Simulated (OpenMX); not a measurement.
**LiF: 7 runs along one coordinate**

System: LiF (Fm-3m, 2 atoms in the cell).
Method: Kohn-Sham DFT of a periodic cell, PBE, OpenMX 2013 PBE set, no spin polarisation (OpenMX 3.8.5).

The 7 runs differ only in the geometry, by an even scaling of the cell at fixed fractional positions. The structure derives from an entry of the Crystallography Open Database.

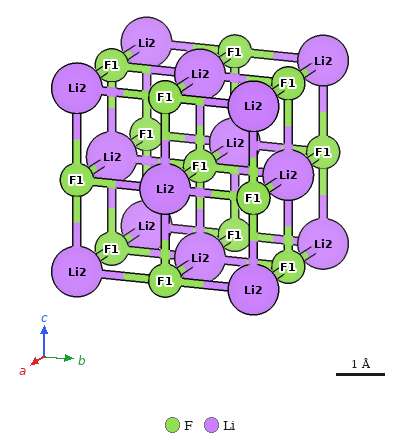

Figure 1. The structure of run 4 (ball-and-stick view of the cell 4 times as large as that of the calculation, set on its symmetry axes, seen slightly off an axis; atoms are numbered from 1 in the order of the input).

**Input of run 4**
```
System.CurrrentDirectory             ./
System.Name                          LiF
DATA.PATH                            ./DFT_DATA13
level.of.stdout                      1
level.of.fileout                     0
Species.Number                       2
<Definition.of.Atomic.Species
  F   F6.0-s2p2d1            F_PBE13
  Li  Li8.0-s3p2             Li_PBE13
Definition.of.Atomic.Species>

Atoms.Number                         2
Atoms.SpeciesAndCoordinates.Unit     FRAC
<Atoms.SpeciesAndCoordinates
    1  F     0.5000000000    0.5000000000    0.5000000000   3.500  3.500
    2  Li    0.0000000000    0.0000000000    0.0000000000   1.500  1.500
Atoms.SpeciesAndCoordinates>

Atoms.UnitVectors.Unit               Ang
<Atoms.UnitVectors
     0.0000000000    2.0140000000    2.0140000000
     2.0140000000    0.0000000000    2.0140000000
     2.0140000000    2.0140000000    0.0000000000
Atoms.UnitVectors>

scf.XcType                           GGA-PBE
scf.SpinPolarization                 off
scf.ElectronicTemperature            580.226
scf.energycutoff                     400.0
scf.maxIter                          100
scf.EigenvalueSolver                 band
scf.Kgrid                            11 11 11
scf.Mixing.Type                      rmm-diisk
scf.Init.Mixing.Weight               0.05
scf.Min.Mixing.Weight                0.001
scf.Max.Mixing.Weight                0.3
scf.Mixing.History                   25
scf.Mixing.StartPulay                8
scf.criterion                        1.0e-8
scf.stress.tensor                    on
MD.Type                              nomd
```

Command:
```bash
openmx LiF.dat -nt 1 > LiF.std
```

Run 6 has the same physical settings and fractional positions; its lattice vectors (Å) are:
```
   0.000000    2.040503    2.040503
   2.040503    0.000000    2.040503
   2.040503    2.040503    0.000000
```

**Results, with one run withheld**

```csv
run,volume per atom (Å³),"free energy per atom, from the lowest run given (meV)",gap on the mesh (eV)
1,7.679,19.72,9.57
2,7.842,12.13,9.37
3,8.006,6.51,9.17
4,8.169,2.65,8.99
5,8.333,0.37,8.82
6,8.496,?,?
7,8.659,0.00,8.50
```

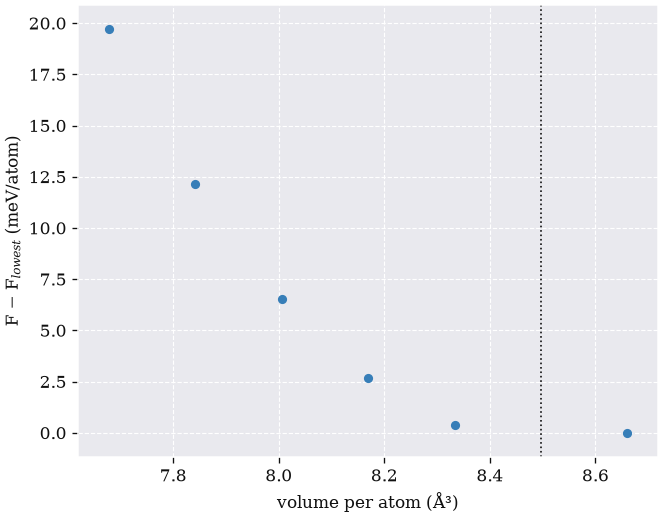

Figure 2. Free energy per atom of the runs given; the dotted line marks run 6.

Fit the runs given and predict run 6.

A cubic polynomial in V^(−2/3) (the Birch–Murnaghan form), fitted to the 6 runs given, misses them by at most 0.01 meV per atom. With x = V^(−2/3) − 0.24785 Å⁻², it reads F = 3.9775 + 1104.2 x + 69065 x² + 58430 x³ (meV per atom). At run 6 it gives −0.46 meV per atom, and the run itself gives −0.48. The fit has its minimum at 8.517 Å³ per atom, where V d²F/dV² gives 65 GPa: the bulk modulus at this level, since symmetry fixes the shape and the positions. The gap on the mesh goes, without turning, from 9.57 eV in run 1 to 8.50 eV in run 7; run 6 has 8.65 eV. These are gaps of this functional on this mesh, which can miss the band edges; they aren't the measured gap.

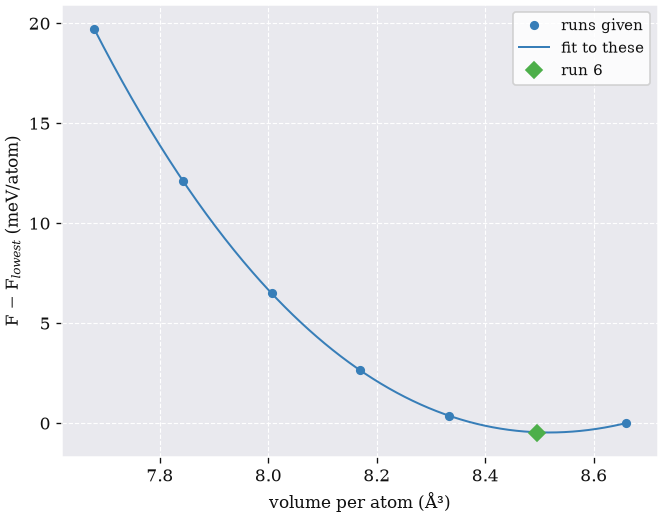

Figure 3. The fit and the withheld run.

**Some lines of the output (run 6)**
```
[...]
  Cell_Volume =    114.666944713659 (Bohr^3)
        Total energy (Hartree) at MD = 1
   kloop=0
   kloop=1
   kloop=665
```

Notes: With a small basis of atomic orbitals these values can differ much from converged plane-wave results.

Cost: 7 timed runs behind this (PBE single point; inputs of 2 atoms) took 85 s to 1.8 min of wall time each (median 97 s), on one thread of Arm Neoverse V1. The hosts were shared with other jobs, which can slow a run.
